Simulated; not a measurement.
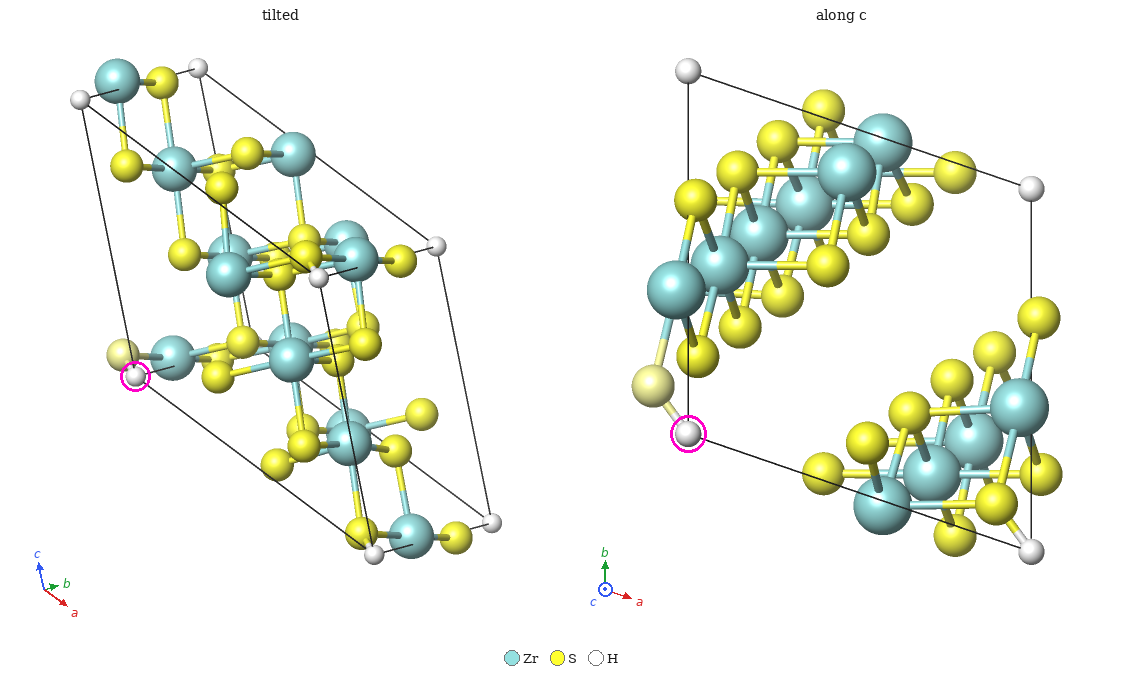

Ball-and-stick representation of a periodic structure, projected slightly off an axis and along the c axis. The frame is the simulation cell; atoms at its boundary are shown with their periodic copies. The neighbours of the ringed atom that lie outside the box are added in fainter colours.

Cell dimensions are a = 9.296 Å, b = 9.296 Å, c = 9.750 Å, α = 116.71°, β = 116.71°, γ = 93.27°.

Connected in the drawing: H–S up to 1.66 Å, S–Zr up to 3.23 Å (cut-off distances).

The composition is Zr8HS16.

> What are the neighbours of Zr?

Six S in a distorted octahedral arrangement at about 2.5 to 2.7 Å. Not all metal-metal contacts are counted.

> What is the environment of the ringed atom?

It is the only hydrogen atom in the cell, bonded to one S at about 1.4 Å.

> Describe the connectivity.

The bonds build Zr8HS16 layers parallel to (1-10).

It goes back to a structure listed in the Materials Project, repeated into a supercell with a point defect put in. The cell was then strained or its atoms displaced on purpose. The atoms were relaxed in a fixed cell with DFT PBE, scalar-relativistic, plane waves, PAW.

Cost: a run of the PBE relaxation behind this (25 atoms in its input) took 6.2 min of wall time on 4 threads of Intel Xeon Platinum 8259CL (Skylake/Cascade Lake), with a peak memory of 2 GiB. The host was shared with other jobs. The program was a development build.
